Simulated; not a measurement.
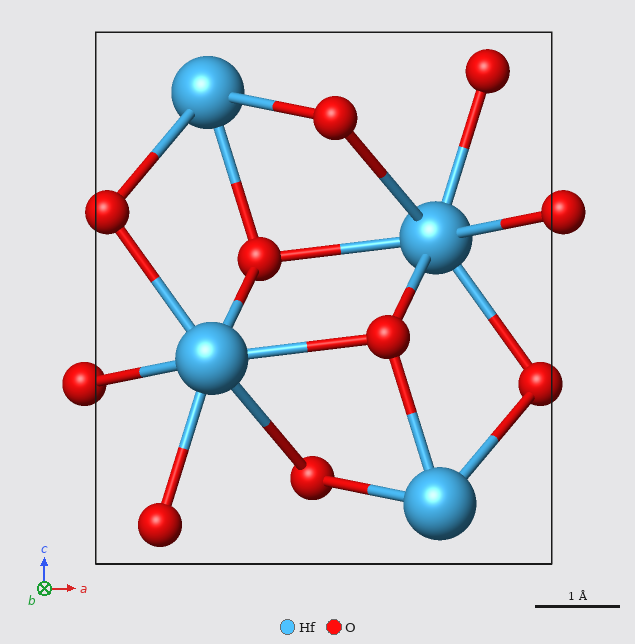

An orthographic ball-and-stick view of the structure, along the b axis. Thin lines show the conventional unit cell, with boundary atoms drawn in all their periodic places.

Cell parameters: a = 5.486 Å, b = 3.256 Å, c = 6.397 Å, α = 90.00°, β = 90.00°, γ = 90.00°.

### Read off the composition.

HfO2. The cell holds 4 Hf, 8 O, counting shared atoms by their share.

### What is the topology of the bonding, in broad terms?

The bonds build a three-dimensional framework.

Provenance: a structure listed in the Materials Project. Earlier steps of the study, as a rule a relaxation of our own, may have changed the cell and positions, so they can lie some per cent off the listed ones. It was run through an electronic-structure code as a DFT input.

Time and hardware: the LDA single point behind this (12 atoms in its input) took 25 s on 2 threads of Intel Xeon at 2.5 GHz (Skylake/Cascade Lake), with a peak memory of 0.67 GiB. The host was shared with other jobs. The program was a development build.
